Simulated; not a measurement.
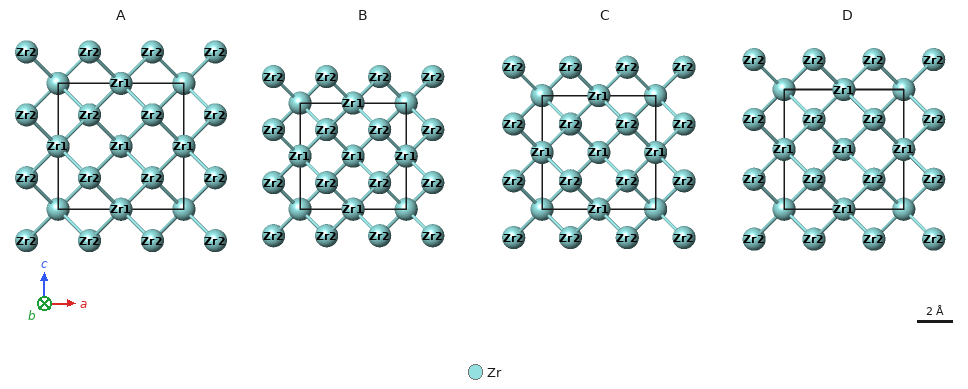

4 geometries from one relaxation of crystalline Zr (a generated structure, set up in Fd-3m), in shuffled order. A ball-and-stick model of the conventional cell (4 times the calculation's cell), seen along the b axis. Lengths and directions refer to the drawn axes.

Case: Ge → Zr on all its sites, cell and atoms relaxed.

Theory: DFT r2SCAN, scalar-relativistic, plane waves, PAW. Settings: plane-wave cutoff 500 eV; k-point mesh 10 × 10 × 10; occupations gaussian; smearing width 0.1 eV; no spin polarisation; cell and atoms relaxed; force threshold 0.01 eV/Å; at most 60 steps.

Order the frames from highest to lowest energy.

A, D, C, B. They are steps 0, 1, 2, 6, at +549 meV per atom, +332 meV per atom, +133 meV per atom relative to the last. After 5 accepted moves (6 points after the start) the energy has fallen by 549 meV per atom. All forces vanish by symmetry, so only the cell relaxes. The pressure goes from −5.35 to 0.01 GPa. At 1 point the geometry stayed and the basis and grid were re-selected for the new cell (energy shift of 2.2 meV per atom at most each time). No atom moves by more than 0.005 Å relative to the cell. The volume changes by −40.0 %, with a = b = c 7.340 → 6.191 Å (−15.7 %). Among the contacts that change: Zr1–Zr2 3.178 → 2.681 Å. The space group stays Fd-3m (No. 227).

The r2SCAN cell relaxation behind this (2 atoms in its input) took 47 s (wall time) on one thread of Intel Xeon Platinum 8488C (Sapphire Rapids), with a peak memory of 0.76 GiB. Launch command: `dft run input.yaml --threads 1 --pin off --max-ram 2560MiB --backend cpu --events-out ev --progress --plain --runs-dir out`. The host was shared, so the time is rough. The program was a development build.
